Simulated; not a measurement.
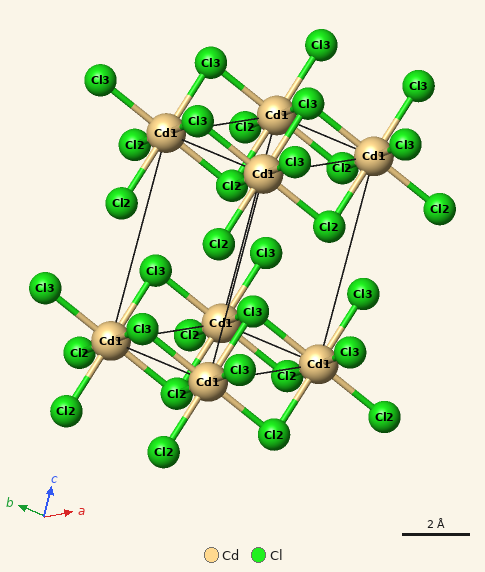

A crystal of CdCl2 (set up in R-3m), before the relaxation. A ball-and-stick model of the cell of the calculation, seen from a free direction.

Case: film's bulk on the substrate's plane, third vector and atoms relaxed.

Method: DFT PBE+D3(BJ), scalar-relativistic, plane waves, PAW.

The input:
```yaml
crystal:
  lattice:
    - [3.6236299555, 0.0, 0.0]
    - [-1.8118149778, 3.1381555954, 0.0]
    - [1.8118149778, 1.0460518651, 6.3029879611]
  atoms:
    - { symbol: Cd, position: [0.0, 0.0, 0.0] }
    - { symbol: Cl, position: [0.4975210029, 0.7487605014, 0.7537184957] }
    - { symbol: Cl, position: [0.5024789971, 0.2512394986, 0.2462815043] }
basis:
  ecutwfc: 420
kpoints:
  mp_grid: { grid: [9, 9, 4] }
hamiltonian:
  xc: pbe
  dispersion: d3bj
scf:
  occupations: { method: gaussian, width: 0.02 }
output:
  forces: true
  stress: true
  eigenvalues: true
relax:
  adjacent_minimum: "off"
  f_tol: 0.01
  max_steps: 50
  cell: { fix: [a, b, gamma], stress_tol: 0.1 }
```

### Where does the relaxation end?

After 3 accepted moves (4 points after the start) the energy has fallen by 1.3 meV per atom. The largest force component goes from 0.13 to 0.0043 eV/Å. Pressure: 3.43 GPa at the start and 3.04 GPa at the end. At 1 point the geometry stayed and the basis and grid were re-selected for the new cell (energy shift of 0.1 meV per atom at most each time). The largest moves relative to the cell, 0.039 Å, are those of Cl2 and Cl3. Cl3 goes along [−2 −1 3]. Cd stays in place. Cell: a = b unchanged at 3.624 Å, c 6.641 → 6.546 Å (−1.4 %), β 74.2° → 73.9°. Volume −1.6 %. Near-neighbour distances that change, for instance: Cd1–Cl2 2.605 → 2.614 Å. The space group stays R-3m (No. 166).

Step by step:

```
step  E − E(0), meV/atom  largest force component, eV/Å  pressure, GPa  volume, Å³/atom                      note
   0                0.00                         0.1298           3.43           23.892                          
   1               -0.90                         0.0898           2.58           23.614                          
   2               -1.28                         0.0115           2.95           23.590                          
   3               -1.34                         0.0044           3.04           23.510                          
   4               -1.27                         0.0043           3.04           23.510  same geometry, new basis
```

The end point in the same view:

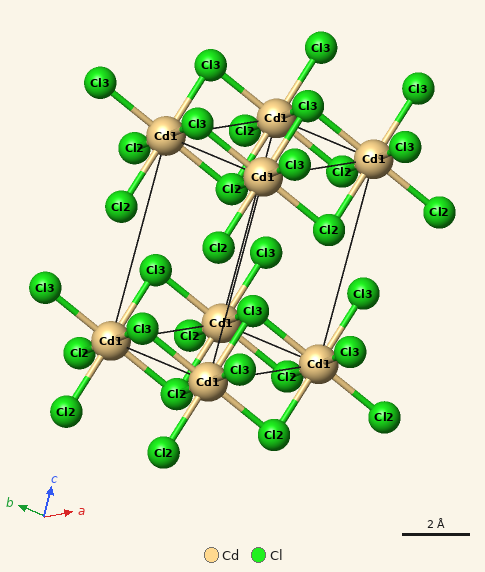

Cost: the PBE+D3(BJ) cell relaxation behind this (3 atoms in its input) took 40 s of wall time on one thread (processor not recorded). The program was a development build.
